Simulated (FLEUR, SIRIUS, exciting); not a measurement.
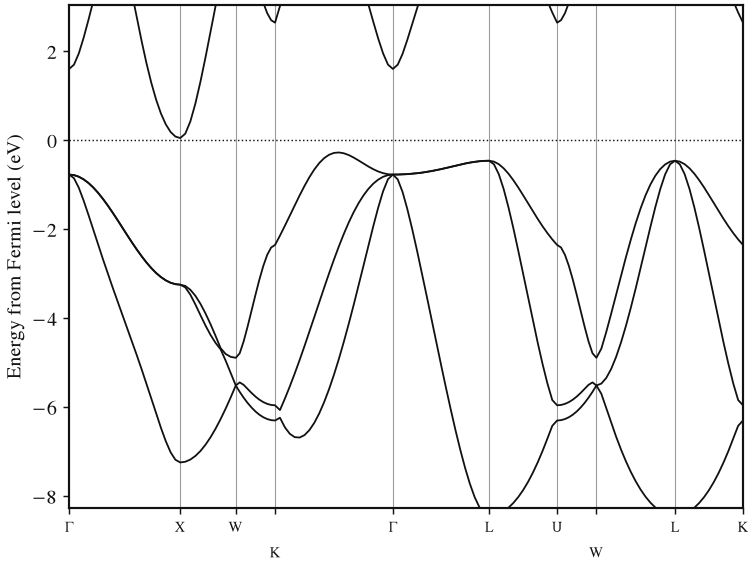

Band structure. Energies are counted from the Fermi level. The path runs straight from each named point to the next.

Which system does the plot belong to?
A. wurtzite SiC, space group P6_3mc, 4 atoms in the cell (a = 3.076 Å, c = 5.048 Å (hexagonal axes)); PBEsol
B. rocksalt GaN, space group Fm-3m (No. 225), 2 atoms in the primitive cell (cubic a = 4.270 Å); PBEsol
C. CsCl-type TiAu, space group Pm-3m, 2 atoms in the cell (cubic a = 3.254 Å); HTBS+SOC

B. The material is gapped. The gap along this path is 0.32 eV and indirect, from the valence-band top between K and Γ to the conduction-band bottom at X; the smallest direct gap is 2.38 eV, at Γ. The direct gaps are 2.38 eV at Γ, 5.00 eV at U and 3.30 eV at X. A face-centred cubic lattice: the path Γ–X–W–K–Γ–L–U–W–L–K runs through the special points of its Brillouin zone.

Level of theory: PBEsol, all-electron FP-LAPW, no spin polarisation, no spin-orbit coupling, 11×11×11 k mesh, Fermi-Dirac smearing of 0.05 eV; code SIRIUS 7.12.0.

LDA, GGA and most meta-GGA functionals understate gaps. The usual form of GaN is wurtzite.
